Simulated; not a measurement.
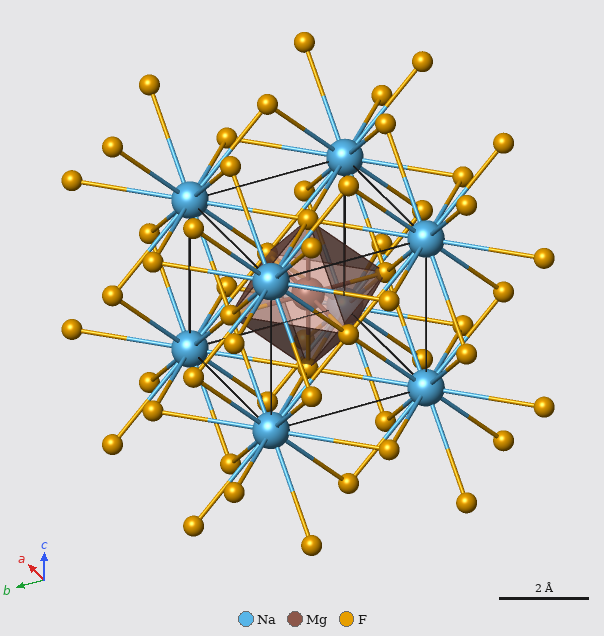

The crystal in a polyhedral representation, seen from a general direction. One simulation cell is framed, with atoms on its boundary repeated. Some neighbours outside the box are added.

Full input:
```yaml
crystal:
  lattice:
    - [3.950839, 0.0, 0.0]
    - [0.0, 3.950839, 0.0]
    - [0.0, 0.0, 3.950839]
  atoms:
    - { symbol: Na, position: [0.0, 0.0, 0.0] }
    - { symbol: Mg, position: [0.5, 0.5, 0.5] }
    - { symbol: F, position: [0.5, 0.5, 0.0] }
    - { symbol: F, position: [0.5, 0.0, 0.5] }
    - { symbol: F, position: [0.0, 0.5, 0.5] }
basis:
  ecutwfc: 420
kpoints:
  mp_grid: { grid: [6, 6, 6] }
hamiltonian:
  xc: lda
scf:
  occupations: { method: gaussian, width: 0.05 }
output:
  forces: true
  stress: true
  eigenvalues: true
```

Run with DFT LDA, scalar-relativistic, plane waves, PAW and these settings: plane-wave cutoff 420 eV, k-grid 6×6×6, Gaussian smearing of 0.05 eV, no spin polarisation.

> What is the electronic character?

An insulator at this level, with a gap of 5.63 eV on the k-mesh (the true edges may lie between mesh points, so the gap can be somewhat smaller).

> Would the cell expand or shrink if it could?

The computed pressure is -6.5 GPa (stretched: it would shrink).

It derives from a structure listed in the Materials Project. Earlier steps of the study may have refined or changed the cell and positions. The program was used for an electronic-structure calculation on it.

At this level of theory the cell isn't at rest (stretched, at -6 GPa), so its distances can differ from those at equilibrium, the more so the softer the solid.

Run time: the LDA single point behind this (5 atoms in its input) took 3.3 s of wall time on one thread (processor not recorded). The program was a development build.
